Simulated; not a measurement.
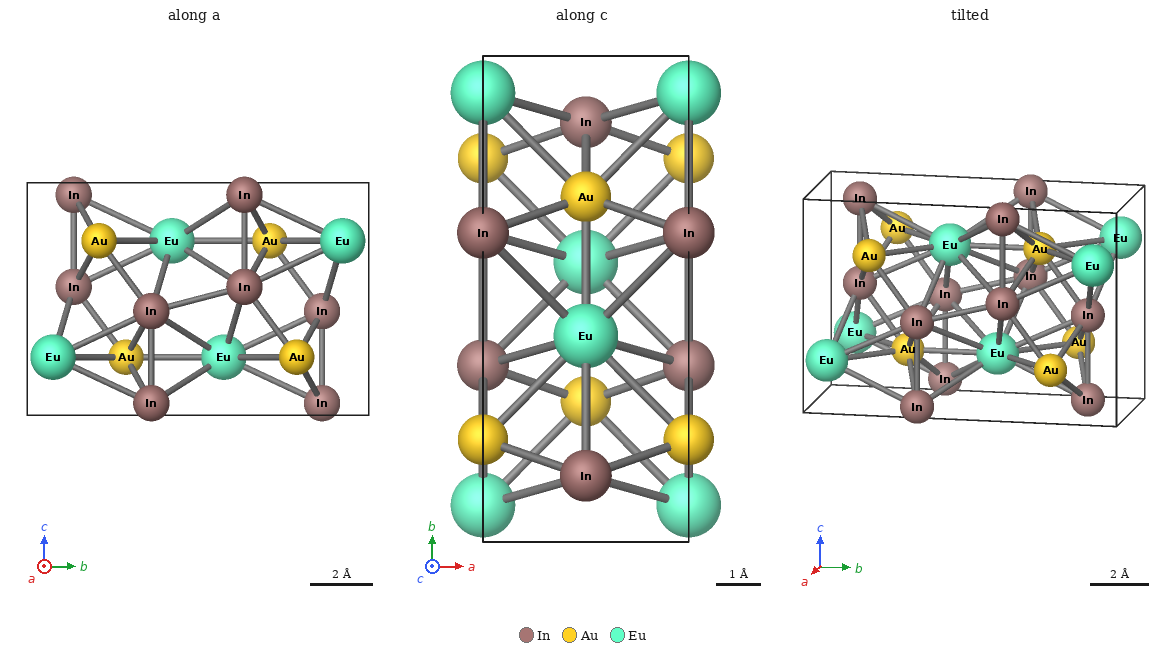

An orthographic ball-and-stick view of the structure, along the a axis, along the c axis and slightly off an axis. The frame is the conventional unit cell; atoms at its boundary are shown with their periodic copies.

### Read off the composition.

EuIn₂Au. The cell holds 4 Eu, 8 In, 4 Au, counting shared atoms by their share.

### Lattice type?

Base-centred orthorhombic.

### Which space group does it belong to?

Cmcm (No. 63), with In on 8f, Au on 4c and Eu on 4c.

Origin of the cell: a structure as deposited in the Crystallography Open Database. Earlier steps of the study may have refined or changed the cell and positions. It was run through an electronic-structure code as a DFT input.

Cost: the run behind this (8 atoms in its input) took 16 s of wall time on 2 threads (processor not recorded). The program was a development build.
